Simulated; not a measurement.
# Calculations on TePt

### A change

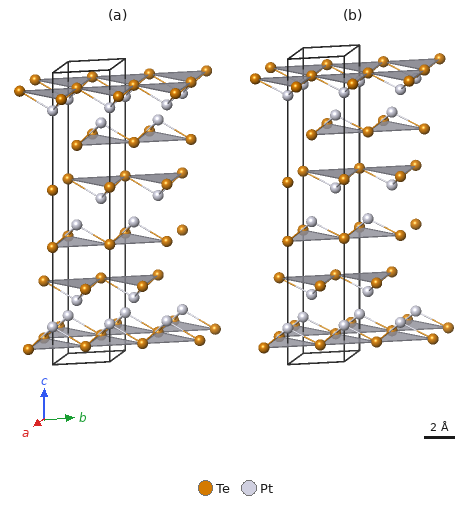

Left: a symmetric starting cell of TePt. Right: the same structure after one change, at the same scale. Style: polyhedral. Shown: the conventional cell (3 times the calculation's cell), repeated 1 × 2 × 1 with one cell outlined, slightly off an axis. Lengths and directions refer to the drawn axes.

These are results of an electronic-structure code, DFT PBE, scalar-relativistic, plane waves, PAW, not measurements. (plane-wave cutoff 420 eV; k-point mesh 12 × 12 × 12; occupations gaussian; smearing width 0.1 eV; no spin polarisation)

### What was changed?

The cell is strained by +4.7 % along c and −1.3 % across it (volume +1.9 %) and atoms are displaced by up to 0.22 Å (root mean square over those that move 0.16 Å) relative to the cell. No relaxation follows. The starting cell wasn't computed here and needn't be at equilibrium, so the pressure needn't be due to the change alone.

### How do the computed properties respond?

Near-neighbour distances before and after: Pt–Te 2.593 → 2.479 Å. The space group stays R-3m (No. 166). The pressure is 11.0 GPa (not all of it need come from the change, since the unchanged cell can be under pressure at this level too). The principal stresses (compression positive) are 4.0 GPa along c and 14.6 GPa across it. The largest forces, 3.4 eV/Å, act on 2 Pt atoms of the calculation's cell. The forces mostly point back along the displacements (cosine −0.92).

### A change

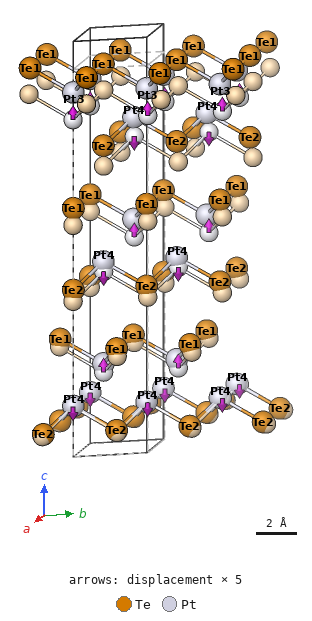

A symmetric starting cell of TePt, drawn pale, and a changed version of it, drawn solid. The purple arrows show how the atoms are displaced (without the part that the change of the cell carries along), magnified 5 times. Besides, the cell is strained by +7.2 % along c and −1.8 % across it (volume +3.2 %). Style: ball-and-stick. Shown: the conventional cell (3 times the calculation's cell), repeated 1 × 2 × 1 with one cell outlined, slightly off an axis. Lengths and directions refer to the drawn axes.

Theory: DFT PBE, scalar-relativistic, plane waves, PAW. Set-up: plane-wave cutoff 420 eV; k-point mesh 12 × 12 × 12; occupations gaussian; smearing width 0.1 eV; no spin polarisation.

**How are the atoms displaced, and what does the calculation give?**

Atoms are displaced by up to 0.15 Å (root mean square over those that move 0.11 Å) relative to the cell: Pt3 0.15 Å along +c, Te1 0.01 Å along +c. No relaxation follows. The starting cell wasn't computed here and needn't be at equilibrium, so the pressure needn't be due to the change alone. The pressure is 5.4 GPa (not all of it need come from the change, since the unchanged cell can be under pressure at this level too). The principal stresses (compression positive) are 0.6 GPa along c and 7.9 GPa across it. The largest forces, 2.3 eV/Å, act on Pt3 and Pt4; on Pt4 it points along +c. The forces mostly point back along the displacements (cosine −0.89). Near-neighbour distances before and after: Pt–Te 2.593 → 2.529 Å. The space group stays R-3m (No. 166).

### Distortion

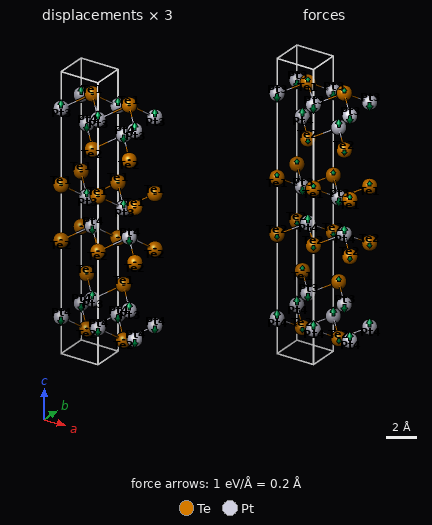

Left: a symmetric starting cell of TePt, with green arrows for the displacements applied to it (without the part that the change of the cell carries along). Right: the displaced structure with the computed forces. Besides, the cell is strained by +4.7 % along c and −1.3 % across it (volume +1.9 %). A ball-and-stick model of the conventional cell (3 times the calculation's cell), repeated 2 × 1 × 1 with one cell outlined, seen slightly off an axis. Lengths and directions refer to the drawn axes.

Computed with DFT PBE, scalar-relativistic, plane waves, PAW. Set-up: plane-wave cutoff 420 eV; k-point mesh 12 × 12 × 12; occupations gaussian; smearing width 0.1 eV; no spin polarisation.

> Where do the forces point?

Atoms are displaced by up to 0.22 Å (root mean square over those that move 0.16 Å) relative to the cell: Pt3 0.22 Å along +c, Te1 0.03 Å along −c. No relaxation follows. The starting cell wasn't computed here and needn't be at equilibrium, so the pressure needn't be due to the change alone. The pressure is 11.0 GPa (not all of it need come from the change, since the unchanged cell can be under pressure at this level too). The principal stresses (compression positive) are 4.0 GPa along c and 14.6 GPa across it. The largest forces, 3.4 eV/Å, act on Pt3 and Pt4; on Pt3 it points along −c. The forces mostly point back along the displacements (cosine −0.92). Among the bonded contacts that change: Pt–Te 2.593 → 2.479 Å. The space group stays R-3m (No. 166).

### Distortion

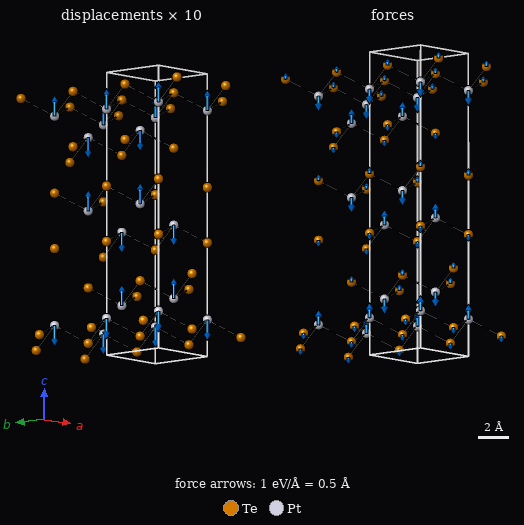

Left: a symmetric starting cell of TePt, with blue arrows for the displacements applied to it (without the part that the change of the cell carries along). Right: the displaced structure with the computed forces. Besides, the cell is strained by +7.2 % along c and −1.8 % across it (volume +3.2 %). A ball-and-stick model of the conventional cell (3 times the calculation's cell), repeated 1 × 2 × 1 with one cell outlined, seen from a free direction. Lengths and directions refer to the drawn axes.

These are results of DFT PBE, scalar-relativistic, plane waves, PAW, not measurements. (plane-wave cutoff 420 eV; k-point mesh 12 × 12 × 12; occupations gaussian; smearing width 0.1 eV; no spin polarisation)

> How do the forces relate to the distortion?

Atoms are displaced by up to 0.15 Å (root mean square over those that move 0.11 Å) relative to the cell. No relaxation follows. The starting cell wasn't computed here and needn't be at equilibrium, so the pressure needn't be due to the change alone. Among the bonded contacts that change: Pt–Te 2.593 → 2.529 Å. The space group stays R-3m (No. 166). The pressure is 5.4 GPa (not all of it need come from the change, since the unchanged cell can be under pressure at this level too). The principal stresses (compression positive) are 0.6 GPa along c and 7.9 GPa across it. The largest forces, 2.3 eV/Å, act on 2 Pt atoms of the calculation's cell. The forces mostly point back along the displacements (cosine −0.89).

Two timed runs behind this (PBE single point; inputs of 4 atoms) took 32 s of wall time each, on one thread (processor not recorded). The program was a development build.
